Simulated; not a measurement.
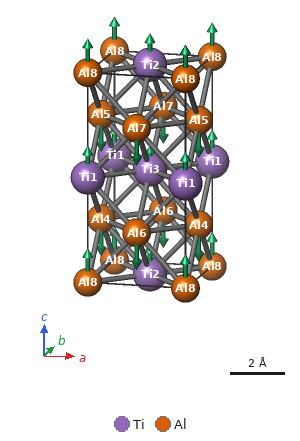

Lattice vibrations of crystalline Ti3Al5 relaxed at 10 GPa, space group P4/mmm (No. 123), at the zone centre. The optical levels lie at 152, 197 (×2), 221 (×2), 259, 283 (×2), 309, 317, 320 (×2), 321, 323, 353 (×2), 372 (×2), 373, 390 (×2) cm⁻¹. One mode is drawn. The green arrows are the displacements of the atoms (eigenvector over the root of the mass), of arbitrary overall length and sign. A ball-and-stick model of the cell of the calculation, seen slightly off an axis.

Computed with DFT LDA, scalar-relativistic, plane waves, PAW. (plane-wave cutoff 420 eV; k-point mesh 10 × 10 × 6; occupations fermi dirac; smearing width 0.15 eV; target pressure 10 GPa; no spin polarisation)

The frequencies depend somewhat on the k-mesh and the smearing.

Which of these frequencies is the drawn mode's?

Answer. The level at 373 cm⁻¹. This is the A₂u mode, optical level 13 of 14, counted from below, infrared-active by symmetry. The Al (4i) sublattice moves against the Al (1a) and Ti (1b) and Ti (1c) and Ti (1d) sublattices, along c; the kinetic energy is shared as Al 71 %, Ti 29 %. In this calculation the crystal has no gap, so free carriers would screen its infrared response.

The LDA phonon run behind this took 2.8 min of wall time on 2 threads of Intel Xeon 6975P-C (Granite Rapids), with a peak memory of 2.2 GiB. The command was `dft run input.yaml --threads 2 --pin off --max-ram 6144MiB --backend cpu --events-out ev --progress --plain --runs-dir out`. The host was shared, and the program was a development build.
